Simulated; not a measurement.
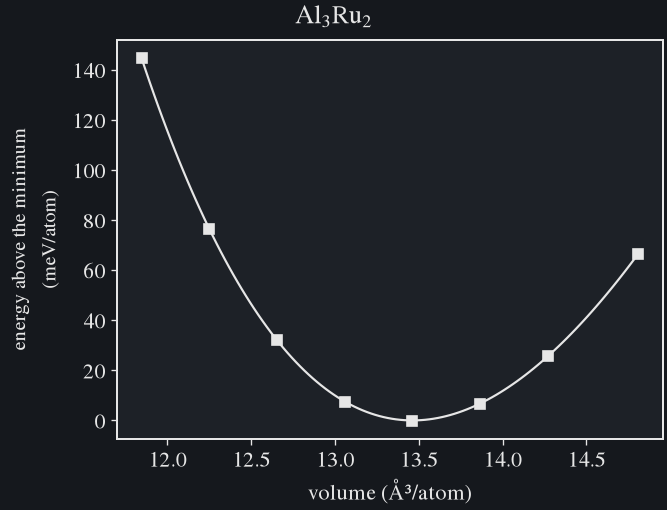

The figure shows the energy above the minimum against volume for Al₃Ru₂, space group I4/mmm (No. 139).

Starting cell:
```
Al Ru
1.0
    -1.53668    1.53668    7.12583
     1.53668   -1.53668    7.12583
     1.53668    1.53668   -7.12583
Al Ru
3 2
Direct
  0.00000 0.00000 0.00000
  0.80626 0.80626 0.00000
  0.19374 0.19374 0.00000
  0.60566 0.60566 0.00000
  0.39434 0.39434 0.00000
```

Computed with an electronic-structure code: third-order Birch-Murnaghan fit to density functional energies at scaled volumes of the given relaxed cell, shape and atoms relaxed at each volume (as far as symmetry leaves them free); energies count from the fitted minimum; plane waves with PAW datasets, Γ-centred k mesh. Level: PBEsol, no spin polarisation.

```tsv
setting	value
wave cutoff	420 eV
k mesh	16×16×16
occupations	Gaussian
smearing width	0.1 eV
```

From this curve and the settings, what does the calculation give for the pressure at the same points?

The pressure falls from 32.20 GPa at volume 11.846 Å³/atom to −14.36 GPa at 14.808 Å³/atom, and changes sign near 13.46 Å³/atom.

```json
{"volume (Å³/atom)": "11.846", "pressure (GPa)": "32.20"}
{"volume (Å³/atom)": "12.250", "pressure (GPa)": "22.08"}
{"volume (Å³/atom)": "12.654", "pressure (GPa)": "13.48"}
{"volume (Å³/atom)": "13.058", "pressure (GPa)": "6.19"}
{"volume (Å³/atom)": "13.461", "pressure (GPa)": "0.00"}
{"volume (Å³/atom)": "13.865", "pressure (GPa)": "-5.23"}
{"volume (Å³/atom)": "14.269", "pressure (GPa)": "-9.64"}
{"volume (Å³/atom)": "14.808", "pressure (GPa)": "-14.36"}
```

Wall-clock times with 5 atoms in the input, where recorded: PBEsol cell relaxation, 57 s; PBEsol fixed-volume relaxation (7 runs), 52 s to 2.5 min each. They ran on one thread of Intel Xeon 6975P-C (Granite Rapids) or Intel Xeon Platinum 8375C (Ice Lake). The times give a sense of scale, and aren't a controlled comparison. The hosts were shared with other jobs. The program was a development build.
